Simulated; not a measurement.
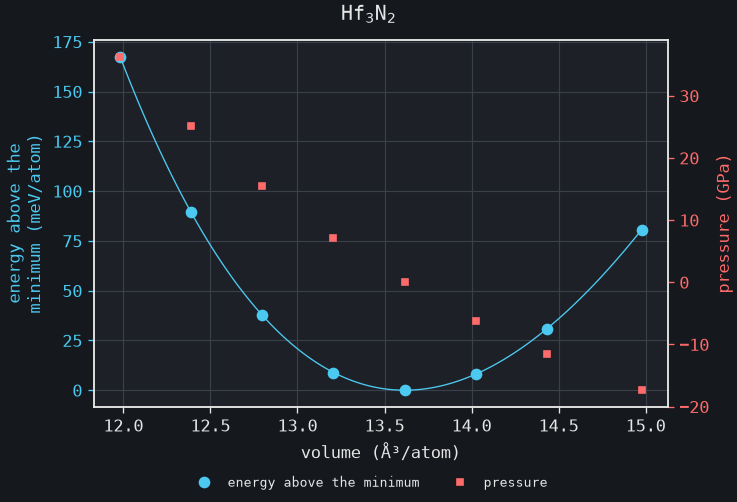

The figure shows the energy above the minimum and pressure against volume for Hf₃N₂, space group R-3m (No. 166).

Cell as given: a = 7.926 Å, b = 7.926 Å, c = 7.926 Å, α = 23.24°, β = 23.24°, γ = 23.24°; 5 atoms.

Method: third-order Birch-Murnaghan fit to density functional energies at scaled volumes of the given relaxed cell, shape and atoms relaxed at each volume (as far as symmetry leaves them free); energies count from the fitted minimum; plane waves with PAW datasets, Γ-centred k mesh. Level: PBEsol, no spin polarisation.

wave cutoff 420 eV; k mesh 12×12×12; occupations Gaussian; smearing width 0.1 eV.

Question: How stiff is the solid, and where is its volume at rest?

Answer: A third-order Birch–Murnaghan fit gives V0 = 13.62 Å³/atom, B0 = 222 GPa and B′ = 3.9.

Question: What does the pressure do across the range?

Answer: It falls from 36.29 GPa at volume 11.981 Å³/atom to −17.40 GPa at 14.976 Å³/atom, and changes sign near 13.61 Å³/atom.

Question: Is there a gap?

Answer: No, the levels on the k mesh show a metal at every point.

Keep in mind: forces off the residual converged image; levels loosely converged.

Wall times with 5 atoms in the input, where recorded: PBEsol fixed-volume relaxation (7 runs), 97 s to 2.5 min each on one thread of Intel Xeon Platinum 8581C (Emerald Rapids); PBEsol cell relaxation, 8.6 min on 2 threads of Intel Xeon at 2.5 GHz (Skylake/Cascade Lake). Each time covers all that its run computed. The hosts were shared, so the times are rough. The program was a development build.
